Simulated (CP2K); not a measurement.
# Ta (P-1) in CP2K: convergence with smearing width

Aim: find how far smearing width must go before the results for Ta settle, at PBE. This setting moves, with any that are tied to it; all else stays.

Program: CP2K 2026.2. These are calculated values, not measurements. Logs are shortened: lines on timing, memory, paths and dates and some standing lists are left out, and cuts for length are marked.

### 1 The cell of the first run

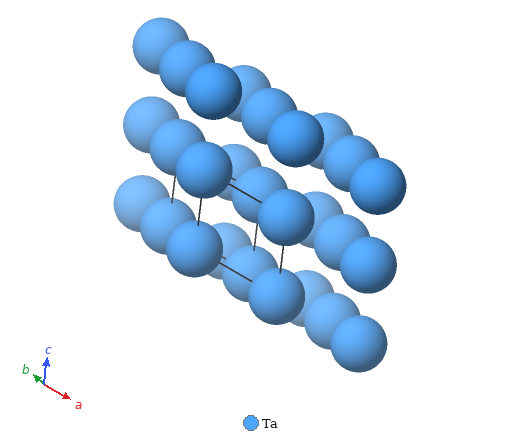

The structure, seen slightly off an axis (tantalum blue).

The cell isn't the ideal one: cell strained at random at fixed volume.

### 2 With smearing width 0.5 eV

File ta_converge.inp:

```
&GLOBAL
  PROJECT ta_converge
  RUN_TYPE ENERGY_FORCE
  PRINT_LEVEL LOW
&END GLOBAL
&FORCE_EVAL
  METHOD QS
  STRESS_TENSOR ANALYTICAL
  &DFT
    BASIS_SET_FILE_NAME BASIS_MOLOPT_UZH
    POTENTIAL_FILE_NAME POTENTIAL_UZH
    &MGRID
      CUTOFF 450
      REL_CUTOFF 60
      NGRIDS 5
    &END MGRID
    &QS
      METHOD GPW
      EPS_DEFAULT 1.0E-10
    &END QS
    &KPOINTS
      SCHEME MONKHORST-PACK 9 9 9
      GAMMA_CENTERED T
      SYMMETRY T
      SYMMETRY_BACKEND SPGLIB
    &END KPOINTS
    &SCF
      SCF_GUESS ATOMIC
      EPS_SCF 1.0E-6
      MAX_SCF 100
      ADDED_MOS 11
      CHOLESKY OFF
      EPS_EIGVAL 1.0E-7
      &DIAGONALIZATION ON
        ALGORITHM STANDARD
      &END DIAGONALIZATION
      &MIXING ON
        METHOD BROYDEN_MIXING
        ALPHA 0.4
        BETA 1.5
        NBUFFER 8
      &END MIXING
      &SMEAR ON
        METHOD FERMI_DIRAC
        ELECTRONIC_TEMPERATURE 5802.26
      &END SMEAR
    &END SCF
    &XC
      &XC_FUNCTIONAL PBE
      &END XC_FUNCTIONAL
    &END XC
    &PRINT
      &KPOINTS ON
      &END KPOINTS
      &MULLIKEN ON
      &END MULLIKEN
      &MO ON
        ENERGIES T
        OCCUPATION_NUMBERS T
        &EACH
          QS_SCF 0
        &END EACH
        ADD_LAST NUMERIC
      &END MO
    &END PRINT
  &END DFT
  &SUBSYS
    &CELL
      A 2.8550499012 0.0000000000 0.0000000000
      B -0.9388182337 2.7391981725 0.0000000000
      C -0.9877306814 -1.4522759124 2.3029521005
      PERIODIC XYZ
    &END CELL
    &COORD
      SCALED
      Ta  -0.0093480000 -0.0034530000 -0.0057740000
    &END COORD
    &KIND Ta
      BASIS_SET DZVP-MOLOPT-PBE-GTH-q13
      POTENTIAL GTH-PBE-q13
    &END KIND
    &PRINT
      &ATOMIC_COORDINATES ON
      &END ATOMIC_COORDINATES
      &CELL ON
      &END CELL
      &SYMMETRY ON
      &END SYMMETRY
    &END PRINT
  &END SUBSYS
  &PRINT
    &FORCES ON
    &END FORCES
    &STRESS_TENSOR ON
    &END STRESS_TENSOR
  &END PRINT
&END FORCE_EVAL
```

Potentials or basis: POTENTIAL_UZH Ta GTH-PBE-q13; DZVP-MOLOPT-PBE-GTH basis.

Command:

```bash
> OMP_NUM_THREADS=1 cp2k.psmp -i ta_converge.inp -o ta_converge.out
```

ta_converge.out:

```text

 CP2K| version string:                                       CP2K version 2026.2
 CP2K| Input file name                                           ta_converge.inp

 GLOBAL| Force Environment number                                              1
 GLOBAL| Basis set file name                                    BASIS_MOLOPT_UZH
 GLOBAL| Potential file name                                       POTENTIAL_UZH
 GLOBAL| MM Potential file name                                     MM_POTENTIAL
 GLOBAL| Coordinate file name                                      __STD_INPUT__
 GLOBAL| Method name                                                        CP2K
 GLOBAL| Project name                                                ta_converge
 GLOBAL| Run type                                                   ENERGY_FORCE
 GLOBAL| FFT library                                                       FFTW3
[... 8 lines left out ...]
 GLOBAL| CPU model name                                                  UNKNOWN

 CELL| Volume [angstrom^3]:                                            18.010346
 CELL| Vector a [angstrom]:       2.855     0.000     0.000   |a| =     2.855050
 CELL| Vector b [angstrom]:      -0.939     2.739     0.000   |b| =     2.895615
 CELL| Vector c [angstrom]:      -0.988    -1.452     2.303   |c| =     2.896257
 CELL| Angle (b,c), alpha [degree]:                                   111.332160
 CELL| Angle (a,c), beta  [degree]:                                   109.940063
 CELL| Angle (a,b), gamma [degree]:                                   108.918366
 CELL| Numerically orthorhombic:                                              NO
 CELL| Periodicity                                                           XYZ

 CELL_REF| Volume [angstrom^3]:                                        18.010346
 CELL_REF| Vector a [angstrom     2.855     0.000     0.000   |a| =     2.855050
 CELL_REF| Vector b [angstrom    -0.939     2.739     0.000   |b| =     2.895615
 CELL_REF| Vector c [angstrom    -0.988    -1.452     2.303   |c| =     2.896257
 CELL_REF| Angle (b,c), alpha [degree]:                               111.332160
 CELL_REF| Angle (a,c), beta  [degree]:                               109.940063
[... 152 lines left out ...]
  Exchange-correlation energy:                                 -6.86416051577809
  Electronic entropic energy:                                  -0.03014055744413
  Fermi energy:                                                 0.48820306233484

  Total energy:                                               -58.19199846174603
  Total energy (extrapolated to T->0):                        -58.17692818302397

 MO| EIGENVALUES AND OCCUPATION NUMBERS FOR K POINT 1
 MO|
 MO|  Index      Eigenvalue [a.u.]        Eigenvalue [eV]             Occupation
 MO|      1              -1.970411             -53.617607               2.000000
 MO|      2              -0.767665             -20.889222               2.000000
 MO|      3              -0.766429             -20.855584               2.000000
 MO|      4              -0.762460             -20.747603               2.000000
 MO|      5               0.358501               9.755300               1.998282
 MO|      6               0.361041               9.824414               1.998027
[... 322 lines left out ...]
 MO|     17               1.677643              45.650986               0.000000
 MO|     18               1.763212              47.979433               0.000000
 MO| Sum:                                                              13.431311
 MO| E(Fermi):            0.488203 a.u.         13.284681 eV

 [... the levels of further k-points ...]

 !-----------------------------------------------------------------------------!
                     Mulliken Population Analysis

 #  Atom  Element  Kind  Atomic population                           Net charge
       1     Ta       1         13.000000                             -0.000000
 # Total charge                             13.000000                 -0.000000

 !-----------------------------------------------------------------------------!

 ENERGY| Total FORCE_EVAL ( QS ) energy [hartree]            -58.191998342663759

 FORCES| Atomic forces [hartree/bohr]
 FORCES|   Atom     x               y               z               |f|
 FORCES|      1 -1.00802194E-06 -7.94998606E-08 -7.97736092E-07   1.28794850E-06
 FORCES| Sum    -1.00802194E-06 -7.94998606E-08 -7.97736092E-07
 FORCES| Total atomic force                                       1.28794850E-06

 STRESS| Analytical stress tensor [bar]
 STRESS|                        x                   y                   z
 STRESS|      x        6.29948102802E+04   2.05325199648E+02   1.34743123642E+04
 STRESS|      y        2.05325199648E+02   3.56894654308E+04   2.98851669899E+04
 STRESS|      z        1.34743123642E+04   2.98851669899E+04   8.25675853187E+04
 STRESS| 1/3 Trace                                             6.04172870099E+04
 STRESS| Determinant                                           1.23052742928E+14

 STRESS| Eigenvectors and eigenvalues of the analytical stress tensor [bar]
 STRESS|                        1                   2                   3
 STRESS| Eigenvalues   2.03469335925E+04   5.98400938499E+04   1.01064833587E+05
 STRESS|      x           0.138895633899      0.941117155180      0.308231249406
 STRESS|      y           0.880603198537     -0.259762549369      0.396309758486
 STRESS|      z          -0.453040847617     -0.216383728990      0.864830661008
```

Run time: 64 s. Hardware: 1 thread of Arm Neoverse V2, shared host; peak memory 0.26 GiB.

Results:

- Free energy: -1583.4848 eV
- Pressure: 6.0 GPa
- Band gap on the k mesh: none (metal or under the smearing width)

### 3 With smearing width 0.3 eV

ta_converge.inp: that of step 2 with these lines changed.

```diff
@@ -44,3 +44,3 @@
         METHOD FERMI_DIRAC
-        ELECTRONIC_TEMPERATURE 5802.26
+        ELECTRONIC_TEMPERATURE 3481.36
       &END SMEAR
```

Potentials or basis: POTENTIAL_UZH Ta GTH-PBE-q13; DZVP-MOLOPT-PBE-GTH basis.

Command:

```bash
> OMP_NUM_THREADS=1 cp2k.psmp -i ta_converge.inp -o ta_converge.out
```

Run time: 65 s. Hardware: 1 thread of Arm Neoverse V2, shared host; peak memory 0.26 GiB.

What came out:

```
Free energy            : -1583.2083 eV
Pressure               : 3.8 GPa
Band gap on the k mesh : none (metal or under the smearing width)
```

### 4 With smearing width 0.2 eV

ta_converge.inp: that of step 3 with these lines changed.

```diff
@@ -44,3 +44,3 @@
         METHOD FERMI_DIRAC
-        ELECTRONIC_TEMPERATURE 3481.36
+        ELECTRONIC_TEMPERATURE 2320.90
       &END SMEAR
```

Command:

```bash
> OMP_NUM_THREADS=1 cp2k.psmp -i ta_converge.inp -o ta_converge.out
```

Run time: 65 s. Hardware: 1 thread of Arm Neoverse V2, shared host; peak memory 0.26 GiB.

Results:

```
Free energy            : -1583.1113 eV
Pressure               : 3.0 GPa
Band gap on the k mesh : none (metal or under the smearing width)
```

### 5 With smearing width 0.1 eV

ta_converge.inp: that of step 4 with these lines changed.

```diff
@@ -44,3 +44,3 @@
         METHOD FERMI_DIRAC
-        ELECTRONIC_TEMPERATURE 2320.90
+        ELECTRONIC_TEMPERATURE 1160.45
       &END SMEAR
```

Command:

```bash
> OMP_NUM_THREADS=1 cp2k.psmp -i ta_converge.inp -o ta_converge.out
```

It took 62 s on 1 thread of Arm Neoverse V2, shared host; peak memory 0.26 GiB.

What came out:

| Property | Result |
| --- | --- |
| Free energy | -1583.0459 eV |
| Pressure | 2.5 GPa |
| Band gap on the k mesh | none (metal or under the smearing width) |

### 6 With smearing width 0.05 eV

ta_converge.inp: that of step 5 with these lines changed.

```diff
@@ -44,3 +44,3 @@
         METHOD FERMI_DIRAC
-        ELECTRONIC_TEMPERATURE 1160.45
+        ELECTRONIC_TEMPERATURE 580.23
       &END SMEAR
```

Potentials or basis: POTENTIAL_UZH Ta GTH-PBE-q13; DZVP-MOLOPT-PBE-GTH basis.

Command:

```bash
> OMP_NUM_THREADS=1 cp2k.psmp -i ta_converge.inp -o ta_converge.out
```

It took 62 s on 1 thread of Arm Neoverse V2, shared host; peak memory 0.26 GiB.

Results (log left out):

| Quantity | Value |
| --- | --- |
| Free energy | -1583.0270 eV |
| Pressure | 2.3 GPa |
| Band gap on the k mesh | none (metal or under the smearing width) |

### 7 With smearing width 0.025 eV

ta_converge.inp: that of step 6 with these lines changed.

```diff
@@ -44,3 +44,3 @@
         METHOD FERMI_DIRAC
-        ELECTRONIC_TEMPERATURE 580.23
+        ELECTRONIC_TEMPERATURE 290.11
       &END SMEAR
```

Command:

```bash
> OMP_NUM_THREADS=1 cp2k.psmp -i ta_converge.inp -o ta_converge.out
```

Run time: 68 s. Hardware: 1 thread of Arm Neoverse V2, shared host; peak memory 0.26 GiB.

The run converged. Its results:

```
Free energy            : -1583.0220 eV
Pressure               : 2.2 GPa
Band gap on the k mesh : none (metal or under the smearing width)
```

### 8 With smearing width 0.01 eV

ta_converge.inp: that of step 7 with these lines changed.

```diff
@@ -44,3 +44,3 @@
         METHOD FERMI_DIRAC
-        ELECTRONIC_TEMPERATURE 290.11
+        ELECTRONIC_TEMPERATURE 116.05
       &END SMEAR
```

Command:

```bash
> OMP_NUM_THREADS=1 cp2k.psmp -i ta_converge.inp -o ta_converge.out
```

Run time: 68 s. Hardware: 1 thread of Arm Neoverse V2, shared host; peak memory 0.26 GiB.

Results (log left out):

```
Free energy            : -1583.0206 eV
Pressure               : 2.1 GPa
Band gap on the k mesh : none (metal or under the smearing width)
```

### 9 Summary

```
smearing width  energy less the tightest run, at zero smearing (meV/atom)  pressure (GPa)  SCF cycles  CPU time (s)  peak memory (GiB)
        0.5 eV                                                     -54.46            6.04          10            64               0.26
        0.3 eV                                                     -20.67            3.80          10            65               0.26
        0.2 eV                                                      -9.13            3.01          10            65               0.26
        0.1 eV                                                      -1.62            2.52          10            62               0.26
       0.05 eV                                                      -0.15            2.33          10            62               0.26
      0.025 eV                                                      -0.07            2.21          11            68               0.26
       0.01 eV                                                       0.00            2.14          11            68               0.26
```

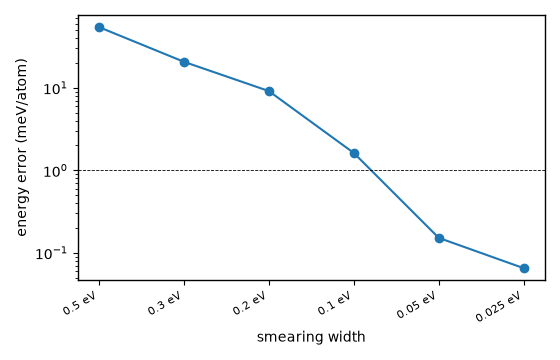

Size of the energy error against the tightest run, which is left out; errors under 0.01 meV/atom are drawn at 0.01, and the dashed line marks 1 meV/atom.

Against the tightest run, the energy stays within 1 meV/atom from 0.05 eV on; the pressure stays within 0.1 GPa from 0.025 eV on. Narrower smearing needs a denser k mesh, so at a fixed mesh the narrowest width isn't the most accurate. The tightest run that finished is the yardstick and may itself not be fully converged.

Caveats: the basis of atomic orbitals isn't converged, which shifts pressures, moduli and gaps.
